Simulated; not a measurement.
```cif
data_structure
_symmetry_space_group_name_H-M 'P 1'
_symmetry_Int_Tables_number 1
_cell_length_a 4.5406
_cell_length_b 4.5406
_cell_length_c 7.6024
_cell_angle_alpha 90.000
_cell_angle_beta 90.000
_cell_angle_gamma 120.000
_cell_volume 135.74
loop_
_atom_site_label
_atom_site_type_symbol
_atom_site_fract_x
_atom_site_fract_y
_atom_site_fract_z
_atom_site_occupancy
Cd1 Cd 0.33333 0.66667 0.00036 1
Cd2 Cd 0.66667 0.33333 0.50036 1
Te1 Te 0.33333 0.66667 0.37464 1
Te2 Te 0.66667 0.33333 0.87464 1
```

Space group P6₃mc; a structure from a database of computed crystals, not necessarily the ambient phase; changed on purpose from its base cell (equal xx and yy strain of -2 %, PAW files); computed pressure about 3 GPa in this cell.

Computed with an electronic-structure code, DFT, PBE, PAW with the program's default frozen-core files, scalar-relativistic.

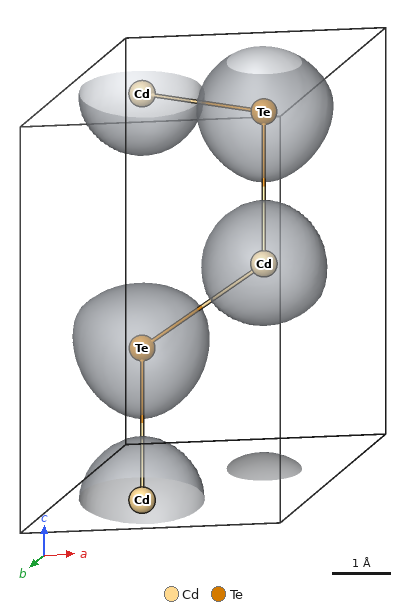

CdTe. Isosurface of the valence electron density at 0.4 e/Å³ (grey), seen at an oblique angle. Sticks mark near contacts.

The density is the valence pseudo-density of a PAW calculation; it isn't the true density close to the nuclei.

Which contacts does the surface bridge?

Answer. At this value the density breaks into separate islands; it holds about 85 % of the electrons treated as valence (semicore included). It bridges none of the near contacts. It is pinched off along the shortest Cd–Te (2.79 Å) and Cd–Te (2.85 Å) contacts. On the grid the lowest density along these lines, outside the cores, is 0.35 e/Å³ (Cd–Te, 2.79 Å) and 0.32 e/Å³ (Cd–Te, 2.85 Å).

Time and hardware: the run behind this (4 atoms in its input) took 11 s of wall time on one thread of Intel Xeon 6975P-C (Granite Rapids), with a peak memory of 0.55 GiB. Launch command: `dft run input.yaml --threads 1 --pin off --max-ram 4096MiB --backend cpu --events-out ev --progress --plain --runs-dir out`. The host was shared, so the time is rough. The program was a development build.
